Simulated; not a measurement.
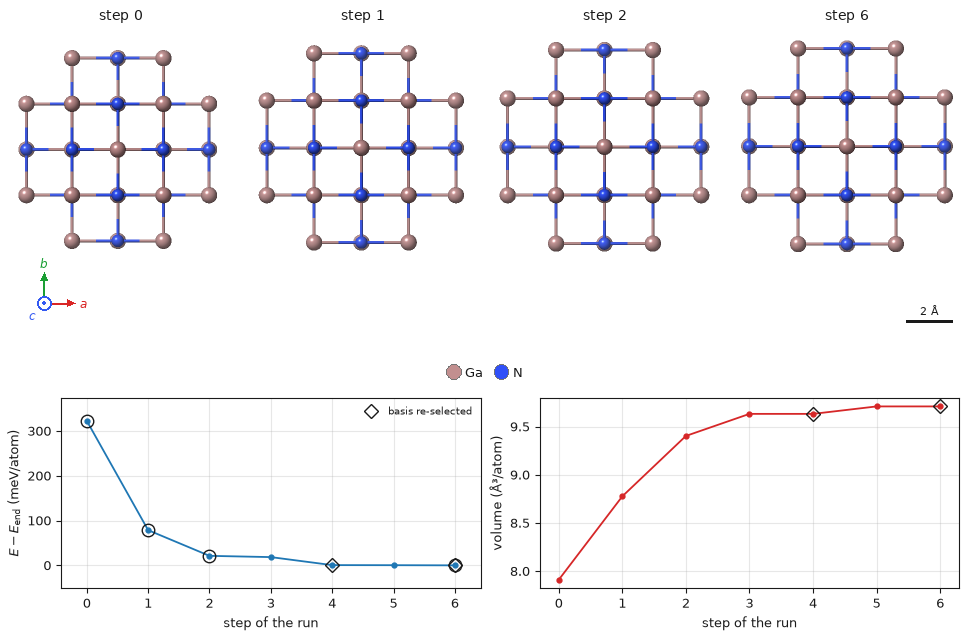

Frames of a relaxation of crystalline GaN (set up in Fm-3m) (coarse preliminary run), marked on the history of the run. The picture is a ball-and-stick view of the conventional cell (4 times the calculation's cell), seen along the c axis. Lengths and directions refer to the drawn axes.

Theory: DFT PBE, scalar-relativistic, plane waves, PAW. Set-up: plane-wave cutoff 420 eV; k-point mesh 8 × 8 × 8; occupations gaussian; smearing width 0.1 eV; no spin polarisation; cell and atoms relaxed; force threshold 0.04 eV/Å; at most 70 steps.

> Describe the path.

No atom moves by more than 0.005 Å relative to the cell. The volume changes by +22.7 %, with a = b = c 3.985 → 4.267 Å (+7.1 %). Some distances before and after: Ga–N 1.992 → 2.133 Å. The space group stays Fm-3m (No. 225). After 4 accepted moves (6 points after the start) the energy has fallen by 323 meV per atom. All forces vanish by symmetry, so only the cell relaxes. Pressure: 69.09 GPa at the start and 0.17 GPa at the end. The SCF was repeated twice at an unchanged geometry on a basis and grid sized afresh for the cell, which shifted the energy by 17.9 meV per atom at most. Energy changes below include the shifts from bases selected anew. From step 0 to 1: volume +10.9 %, energy −244 meV per atom. From step 1 to 2: volume +7.1 %, energy −57.3 meV per atom. From step 2 to 6: volume +3.3 %, energy −21.2 meV per atom.

```
step  E − E(0), meV/atom  pressure, GPa  volume, Å³/atom                      note
   0                0.00          69.09            7.910                          
   1             -243.98          26.17            8.776                          
   2             -301.33           5.66            9.403                          
   3             -304.13          -0.31            9.632                          
   4             -322.01           1.89            9.632  same geometry, new basis
   5             -322.20           0.16            9.710                          
   6             -322.56           0.17            9.710  same geometry, new basis
```

The PBE cell relaxation behind this (2 atoms in its input) took 7.4 s on one thread of Intel Xeon Platinum 8259CL (Skylake/Cascade Lake), with a peak memory of 0.32 GiB. The command was `dft run input.yaml --threads 1 --pin off --max-ram 2560MiB --backend cpu --events-out ev --progress --plain --runs-dir out`. The host was shared with other jobs. The program was a development build.
